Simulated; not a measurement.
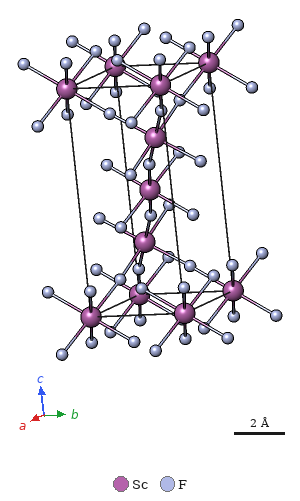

Starting frame of a dynamics run of a 16-atom cell of ScF₃ (set up in R-3c). The picture is a ball-and-stick view of the reduced simulation cell, seen slightly off an axis. Bonds to atoms that aren't drawn are left out. Lengths and directions refer to the drawn axes.

Theory: DFT PBE, scalar-relativistic, plane waves, PAW.

The input:
```yaml
crystal:
  lattice:
    - [-5.8869042225, 0.0, 0.0]
    - [-2.9434521113, 5.0982086063, 0.0]
    - [-2.9434521113, 1.6994028687, -9.6071376564]
  atoms:
    - { symbol: Sc, position: [0.75, 0.75, 0.75] }
    - { symbol: Sc, position: [0.25, 0.25, 0.25] }
    - { symbol: Sc, position: [0.5, 0.5, 0.5] }
    - { symbol: Sc, position: [0.0, 0.0, 0.0] }
    - { symbol: F, position: [0.64841547, 0.60158453, 0.625] }
    - { symbol: F, position: [0.14841547, 0.10158453, 0.125] }
    - { symbol: F, position: [0.125, 0.64841547, 0.625] }
    - { symbol: F, position: [0.625, 0.14841547, 0.125] }
    - { symbol: F, position: [0.60158453, 0.125, 0.625] }
    - { symbol: F, position: [0.10158453, 0.625, 0.125] }
    - { symbol: F, position: [0.85158453, 0.89841547, 0.875] }
    - { symbol: F, position: [0.35158453, 0.39841547, 0.375] }
    - { symbol: F, position: [0.375, 0.85158453, 0.875] }
    - { symbol: F, position: [0.875, 0.35158453, 0.375] }
    - { symbol: F, position: [0.89841547, 0.375, 0.875] }
    - { symbol: F, position: [0.39841547, 0.875, 0.375] }
basis:
  ecutwfc: 420
kpoints:
  mp_grid: { grid: [2, 2, 2], shift: [0.5, 0.5, 0.5] }
hamiltonian:
  xc: pbe
scf:
  occupations: { method: fermi_dirac, width: 0.2241 }
  lower_state_search: "off"
  convergence: { dr2_threshold: 1.0e-07 }
output:
  forces: true
  stress: true
md:
  timestep: 2.0
  n_steps: 123
  ensemble: nve
  temperature: 2600.0
  initial_velocities: maxwell_boltzmann
  seed: 12164
```

Launched with:
```bash
dft run input.yaml --threads 4 --pin off --max-ram 5120MiB --backend cpu --events-out ev --progress --plain --runs-dir out
```

> What does the trajectory do?

The mean temperature in the second half is 1298 K (standard deviation 201 K). The first frame carries almost no forces, so kinetic energy first flows into potential energy: the temperature drops from 2600 to 652 K within 34 fs, and without a thermostat its mean stays below the start. The potential energy in the second half lies on average 158 meV per atom above the first frame. The mean pressure there is −3.1 GPa. In the second half of the run the atoms are, in the root-mean-square, this far from where they began (common drift taken out): F 0.47 Å, Sc 0.16 Å. Against the typical shortest distance between atoms in the first frame, about 2.1 Å these are large excursions, but over 246 fs one can't yet tell strong vibration from the start of diffusion. The total energy stays between 0 and 0.77 meV per atom of its start. A straight-line fit has a slope that amounts to +0.019 meV per atom over 246 fs (under 0.1 % of the mean kinetic energy), and the ripple about it is 0.3 % of the kinetic energy's fluctuation. With a drift under 2 % and a ripple under 7 %, the integration is accurate.

Along the run (each row but the first and the last is the mean over the interval that it begins):

```tsv
time (fs)	potential energy (meV/atom)	T (K)	p (GPa)
0.0	0.0	2600	-3.9
24.0	215.9	824	-1.6
48.0	138.8	1458	-4.7
72.0	186.7	1064	-4.7
96.0	164.0	1250	-3.9
120.0	150.6	1362	-2.6
144.0	142.7	1426	-4.0
168.0	158.5	1296	-2.3
192.0	141.8	1434	-4.0
216.0	199.2	961	-2.2
240.0	172.8	1178	-2.6
```

The paths of the atoms:

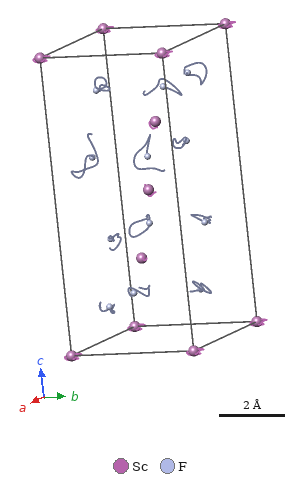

The run took 120 s on 4 threads of Intel(R) Xeon(R) 6975P-C (Granite Rapids), with other jobs on the host, peak memory 0.85 GiB.
